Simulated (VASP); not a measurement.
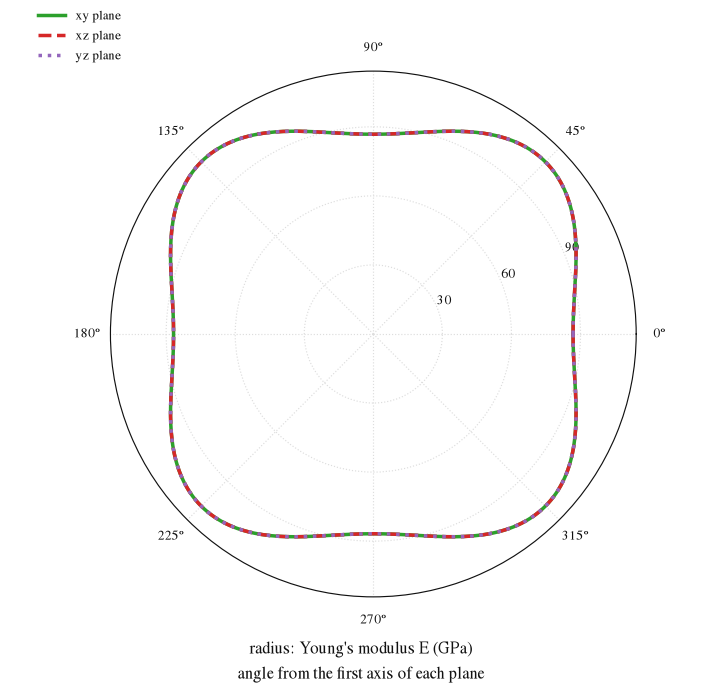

Plotted: Young's modulus as a function of direction in the xy, xz and yz planes for Ge, space group Fd-3m (No. 227).

Starting cell:
```xyz
2
Lattice="0.0000 2.8136 2.8136 2.8136 0.0000 2.8136 2.8136 2.8136 0.0000" Properties=species:S:1:pos:R:3 pbc="T T T"
Ge    4.2204    4.2204    4.2204
Ge    2.8136    2.8136    2.8136
```

How it was computed, with VASP 6.6.1: plane-wave DFT, no spin polarisation; elastic constants in Voigt order on the axes of the given cell. Level: LDA.

- k mesh: 6×6×6
- occupations: Fermi–Dirac
- smearing width: 0.05 eV
- potentials: VASP PAW LDA potentials, recommended
- wave cutoff: 600 eV
- read at: relaxed cell

The cell shown is the relaxed one, at which the result was read.

### How anisotropic is Young's modulus?

Over all directions E runs from 87 to 114 GPa, a ratio of 1.31.

### What is E along the Cartesian axes and along their diagonal?

E is 87 GPa along x, y and z alike, and 114 GPa along the body diagonal x + y + z.

The LDA elastic-constant run behind this (2 atoms in its input) took 4.4 min on one MPI rank of Intel Xeon 6975P-C (Granite Rapids). Command: `mpirun -np 1 vasp_std > vasp.out`. The host was shared, so the time is rough.
